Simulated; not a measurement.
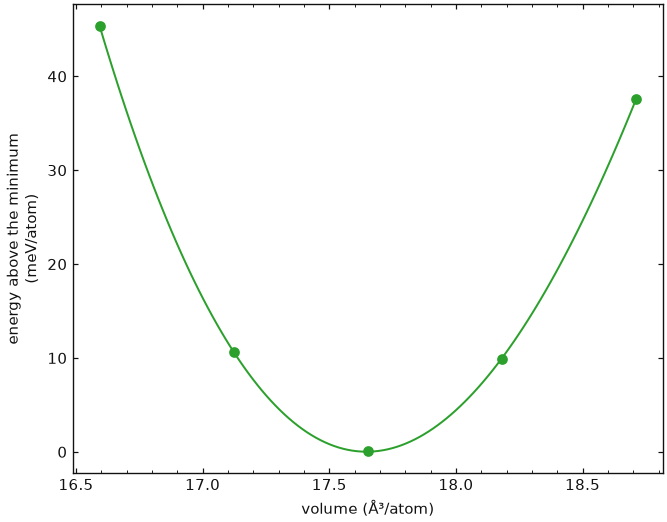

Plotted: energy above the minimum against volume for Ta, space group Im-3m (No. 229).

The given structure:
```yaml
crystal:
  lattice:
    - [-1.64026, 1.64026, 1.64026]
    - [1.64026, -1.64026, 1.64026]
    - [1.64026, 1.64026, -1.64026]
  atoms:
    - { symbol: Ta, position: [0.00000, 0.00000, 0.00000] }
```

How it was computed, with an electronic-structure code: third-order Birch-Murnaghan fit to density functional energies at scaled volumes of the given relaxed cell, shape and atoms relaxed at each volume (as far as symmetry leaves them free); energies count from the fitted minimum; plane waves with PAW datasets, Γ-centred k mesh. Level: PBEsol, no spin polarisation.

wave cutoff 420 eV; k mesh 18×18×18; occupations Gaussian; smearing width 0.1 eV.

From this curve and the settings, what does the calculation give for the pressure at the same points?

The pressure falls from 14.58 GPa at volume 16.593 Å³/atom to −10.80 GPa at 18.711 Å³/atom, and changes sign near 17.65 Å³/atom.

| volume (Å³/atom) | pressure (GPa) |
| --- | --- |
| 16.593 | 14.58 |
| 17.123 | 6.69 |
| 17.652 | −0.02 |
| 18.182 | −5.78 |
| 18.711 | −10.80 |

Wall times, where recorded: PBEsol single point (4 runs), 2.1 to 2.9 s each on one thread of Arm Neoverse V1; PBEsol cell relaxation, 3.3 s on 2 threads of Intel Xeon 6975P-C (Granite Rapids). The times give a sense of scale, and aren't a controlled comparison. The hosts were shared, and the program was a development build.
